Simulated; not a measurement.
**SnS₂: a failed or faulty run and its cure**

System: SnS₂ (slab, 6 atoms in the cell).
Method of run 1: DFT, PBE, dispersion d3bj, plane waves, PAW, no spin polarisation.

The structure derives from a Materials Project entry. The run did not end well. The input holds or restrains some coordinates. Text and figures count atoms from 1; the logs count them from 0 in places.

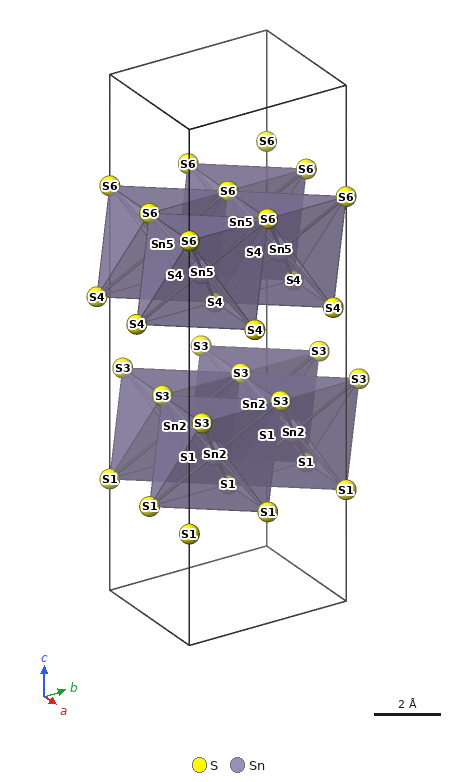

**Figure 1.** The starting structure (polyhedral view of the 2 × 2 repeat of the cell, with the vacuum cut short, seen slightly off an axis; polyhedra are completed across the faces of the cell; atoms are numbered from 1 in the order of the input).

**The input, run 1**
```yaml
crystal:
  lattice:
    - [3.6646491387, 0.0, 0.0]
    - [-1.8323245694, 3.1736792501, 0.0]
    - [0.0, 0.0, 23.4365428996]
  atoms:
    - { symbol: S, position: [0.0, 0.0, 0.1920078409] }
    - { symbol: Sn, position: [0.3333333333, 0.6666666667, 0.2553161384] }
    - { symbol: S, position: [0.6666666667, 0.3333333333, 0.3185539109] }
    - { symbol: S, position: [1.3333333333, 0.6666666667, 0.4584924483] }
    - { symbol: Sn, position: [1.6666666667, 1.3333333333, 0.5217317462] }
    - { symbol: S, position: [2.0, 1.0, 0.5850405873] }
basis:
  ecutwfc: 420
kpoints:
  mp_grid: { grid: [9, 9, 1] }
hamiltonian:
  xc: pbe
  dispersion: d3bj
scf:
  occupations: { method: gaussian, width: 0.05 }
  max_iter: 5
output:
  forces: true
  eigenvalues: true
relax:
  adjacent_minimum: "off"
  f_tol: 0.003
  max_steps: 20
  constraints: [{ site: 0 }, { sites: [1, 2, 3, 4, 5], fix: xy }]
efield:
  axis: 3
  dipole_correction: true
  ramp_width: 0.04
```

Command:
```bash
dft run input.yaml --threads 4 --pin off --max-ram 12288MiB --backend cpu --events-out ev --progress --plain --runs-dir out
```

Hardware: 4 threads of Arm Neoverse N1, 98 GiB of memory available, shared host.

**Output, shortened to warnings, some set-up lines, iterations and results (run 1)**
```
Error: did not converge after 5 iterations: dr2 = 1.05e-5 (threshold 2.25e-7), under the density mixer `msr1`, which `scf.mixing.algorithm: auto` chose by the deck's other keys (type `scf.mixing.algorithm: msr1` to keep it); raise `scf.max_iter`, which need not help a stalled SCF, or adjust the mixing (`scf.mixing`) or, under a smearing, its width (`scf.occupations.width`, in either direction: …
Basis set: ecut = 420 eV, 5287 PW (Γ), exchange–correlation on 50×50×320 points (8 copies of the dense FFT grid, shifted against one another)
Symmetry: 6 space group operations
k-points: 12 of 81 (time reversal used)
Initial density: superposition of atomic densities (neutral atoms: chi_scale 0, normalization atom), corrected by the library's trained network
[...]
SCF iter   1: F=—  HF=-15660.531718 eV  |F-HF|=—  |Δ(HF+E_count)|=         —  Δρ=1.03e-3  dr2=7.17e-3  ethr=1.77e-3  p=-0.000 e·Å  D=-6.52e-6 V/Å  ΔV_dip=0.00 eV  …
SCF iter   2: F=—  HF=-15660.529220 eV  |F-HF|=—  |Δ(HF+E_count)|=   2.50e-3  Δρ=7.13e-4  dr2=6.43e-3  ethr=1.38e-5  p=-0.000 e·Å  D=-4.34e-5 V/Å  ΔV_dip=0.00 eV  …
SCF iter   3: F=—  HF=-15660.528829 eV  |F-HF|=—  |Δ(HF+E_count)|=   3.92e-4  Δρ=4.01e-4  dr2=1.14e-3  ethr=1.24e-5  p=-0.000 e·Å  D=-1.52e-6 V/Å  ΔV_dip=0.00 eV  …
SCF iter   4: F=—  HF=-15660.529193 eV  |F-HF|=—  |Δ(HF+E_count)|=   3.65e-4  Δρ=1.71e-4  dr2=9.03e-5  ethr=2.19e-6  p=0.000 e·Å  D=7.75e-6 V/Å  ΔV_dip=-0.00 eV  …
SCF iter   5: F=—  HF=-15660.529342 eV  |F-HF|=—  |Δ(HF+E_count)|=   1.48e-4  Δρ=7.15e-5  dr2=1.05e-5  ethr=1.74e-7  p=0.000 e·Å  D=5.61e-6 V/Å  ΔV_dip=-0.00 eV  …
Error: did not converge after 5 iterations: dr2 = 1.05e-5 (threshold 2.25e-7), under the density mixer `msr1`, which `scf.mixing.algorithm: auto` chose by the deck's other keys (type `scf.mixing.algorithm: msr1` to keep it); raise `scf.max_iter`, which need not help a stalled SCF, or adjust the …
```

Question: What went wrong, and how is the input to be mended?

Answer: This input holds a deliberate fault: too few SCF iterations. The cap is below what the field needs. The run did not converge: “did not converge after 5 iterations: dr2 = 1.05e-5 (threshold 2.25e-7), under the density mixer `msr1`, which `scf.mixing.algorithm: auto` chose by the deck's other keys (type `scf.mixing.algorithm: msr1` to keep it) …” Its last values aren't those of a finished run. Likely cause: The residual was still falling when the limit of 5 iterations cut the run off.

A run of the same system that converges differs from this input as follows (lines with − go, lines with + come):
```diff
-  max_iter: 5
```

**Output, shortened to warnings, some set-up lines, iterations and results (run 2)**
```
Basis set: ecut = 420 eV, 5287 PW (Γ), exchange–correlation on 50×50×320 points (8 copies of the dense FFT grid, shifted against one another)
Symmetry: 6 space group operations
k-points: 12 of 81 (time reversal used)
Initial density: superposition of atomic densities (neutral atoms: chi_scale 0, normalization atom), corrected by the library's trained network
[...]
SCF iter   1: F=—  HF=-15660.531718 eV  |F-HF|=—  |Δ(HF+E_count)|=         —  Δρ=1.03e-3  dr2=7.17e-3  ethr=1.77e-3  p=-0.000 e·Å  D=-6.52e-6 V/Å  ΔV_dip=0.00 eV  …
SCF iter   2: F=—  HF=-15660.529220 eV  |F-HF|=—  |Δ(HF+E_count)|=   2.50e-3  Δρ=7.13e-4  dr2=6.43e-3  ethr=1.38e-5  p=-0.000 e·Å  D=-4.34e-5 V/Å  ΔV_dip=0.00 eV  …
SCF iter   3: F=—  HF=-15660.528800 eV  |F-HF|=—  |Δ(HF+E_count)|=   4.20e-4  Δρ=4.01e-4  dr2=1.11e-3  ethr=1.24e-5  p=-0.000 e·Å  D=-1.52e-6 V/Å  ΔV_dip=0.00 eV  …
SCF iter   4: F=—  HF=-15660.529172 eV  |F-HF|=—  |Δ(HF+E_count)|=   3.72e-4  Δρ=1.71e-4  dr2=8.93e-5  ethr=2.14e-6  p=0.000 e·Å  D=8.01e-6 V/Å  ΔV_dip=-0.00 eV  …
SCF iter   5: F=—  HF=-15660.529343 eV  |F-HF|=—  |Δ(HF+E_count)|=   1.71e-4  Δρ=7.50e-5  dr2=1.19e-5  ethr=1.72e-7  p=0.000 e·Å  D=5.27e-6 V/Å  ΔV_dip=-0.00 eV  …
[... 39 lines ...]
SCF iter   5: F=—  HF=-15660.541585 eV  |F-HF|=—  |Δ(HF+E_count)|=   2.79e-5  Δρ=8.12e-6  dr2=1.04e-6  ethr=9.93e-10  p=-0.000 e·Å  D=-4.67e-5 V/Å  ΔV_dip=0.00 eV  …
SCF iter   6: F=—  HF=-15660.541585 eV  |F-HF|=—  |Δ(HF+E_count)|=   1.30e-7  Δρ=2.70e-6  dr2=1.74e-8  ethr=9.93e-10  p=0.000 e·Å  D=1.19e-5 V/Å  ΔV_dip=-0.00 eV  …
SCF iter   7: F=-15660.541585 eV  HF=-15660.541585 eV  |F-HF|=1.90e-9  |Δ(HF+E_count)|=   4.88e-9  Δρ=6.27e-7  dr2=2.62e-9  ethr=1.73e-11  p=0.000 e·Å  D=9.34e-6 V/Å  …
SCF 5 converged in 7 iterations: F = -15660.541585 eV  dr2 = 2.62e-9
relax step   5: F+E_penalty+E_count = -15660.54158498 eV  Δ(F+E_penalty+E_count) = -1.904e-5 eV  max|allowed force component| = 5.103e-4 eV/Å  Δτ_max = 0.0072 Å  (7 SCF …
SCF converged after 7 iterations
Free energy (F): -15660.541585 eV
Harris-Foulkes:  -15660.541585 eV  (|F-HF|=1.90e-9)
Internal energy: -15660.541585 eV  (E = F + TS)
E sigma→0 (E₀):  -15660.541585 eV
Fermi energy:    0.501770 eV
Dipole field:    D = 0.000013 V/Å  (p = 0.000020 e·Å, saw-weighted, corrected)
Work function:   Φ+ = 6.0396 eV   Φ− = 6.0400 eV
Levels:          The Fermi level and band energies are counted from a zero that moves with the ramp; work functions are not
--- Per-component energies (eV) ---
  E_band       = -578.452247
  E_kinetic    = 800.562749
  E_local      = -26213.494981  (includes V_loc(G=0)·N_el)
  E_nonlocal   = 53.963089
  E_hartree    = 13033.787322
  E_xc         = -1149.092334
  E_vxc        = -537.046367  (∫ρ·V_xc dr)
  E_paw        = -10686.558394  (= ΣΔE_a)
  E_vpaw       = -750.015089  (= ΣTr[D̂ρ^β])
  E_aug_tail   = 0.000006  (compensation charges beyond the density's cutoff)
  E_efield     = 0.000000  (sawtooth field / dipole correction)
  E_vefield    = 0.000103  (∫n·V_field dr)
  E_ewald      = 8501.940305
  E_disp       = -1.649346  (pairwise vdW)
  E_smearing   = -0.000000  (= −TS)
  E_closure    = -0.000000  (closes the sum)
  Σ components = -15660.541585   (vs F -15660.541585, Δ=0.00e0)
--- Forces (eV/Å), atoms counted from 1 ---
  atom   1  S     -0.00000000    -0.00000000     0.00006819
  atom   2  Sn    -0.00000000    -0.00000000    -0.00051026
  atom   3  S      0.00000000     0.00000000     0.00044767
  atom   4  S     -0.00000000    -0.00000000    -0.00009490
  atom   5  Sn     0.00000000     0.00000000    -0.00026822
  atom   6  S      0.00000000     0.00000000     0.00036950
  max |Σ_I F_I| component: 1.20e-5 eV/Å
--- Relaxed structure (5 steps of the walk, 5 accepted, 0 SCFs on fresh bases) ---
  F+E_penalty+E_count = -15660.54158498 eV   max|allowed force component| = 5.103e-4 eV/Å
  atoms:
    - { symbol: S, position: [0.0, 0.0, 0.19200784090000003] }
    - { symbol: Sn, position: [0.33333333333333337, 0.6666666666666667, 0.2552704184097238] }
    - { symbol: S, position: [0.6666666666666669, 0.33333333333333337, 0.3184148327521377] }
    - { symbol: S, position: [1.3333333333333335, 0.6666666666666667, 0.4456746499661753] }
    - { symbol: Sn, position: [1.666666666666667, 1.3333333333333337, 0.5088206931094332] }
    - { symbol: S, position: [2.0000000000000004, 1.0000000000000002, 0.5720812964542583] }
```

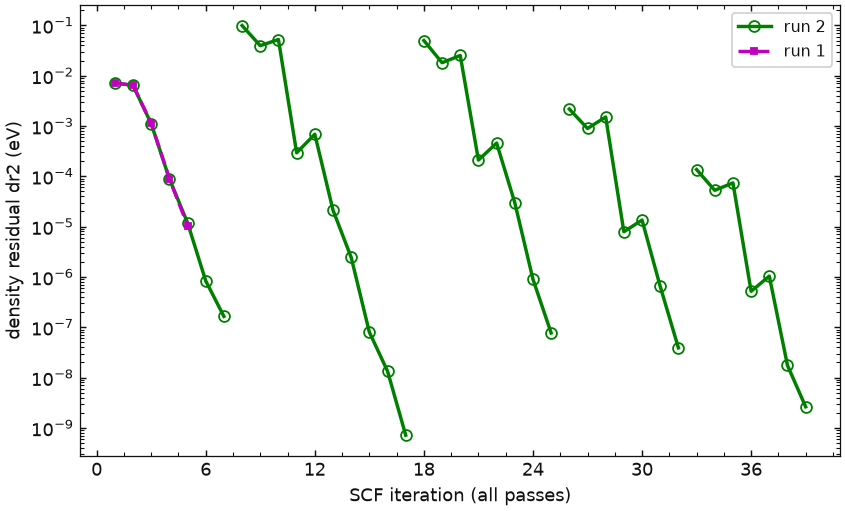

**Figure 2.** Convergence of the two runs: density residual dr2 against the SCF iteration. A break in a curve parts two SCF passes. Run 2 takes 39 iterations in all, and run 1 stops after 5.

**The two runs side by side**

| quantity | run 1 | run 2 |
| --- | --- | --- |
| outcome | not converged | converged |
| free energy per atom (eV) | – | −2610.0903 |
| gap on the mesh (eV) | – | 1.42 |
| work function (eV) | – | 6.04 |
| largest force (eV/Å) | – | 0.001 |
| SCF iterations | – | 39 |
| irreducible k-points | – | 12 |
| wall time (shared host) | 4.6 s | 25 s |
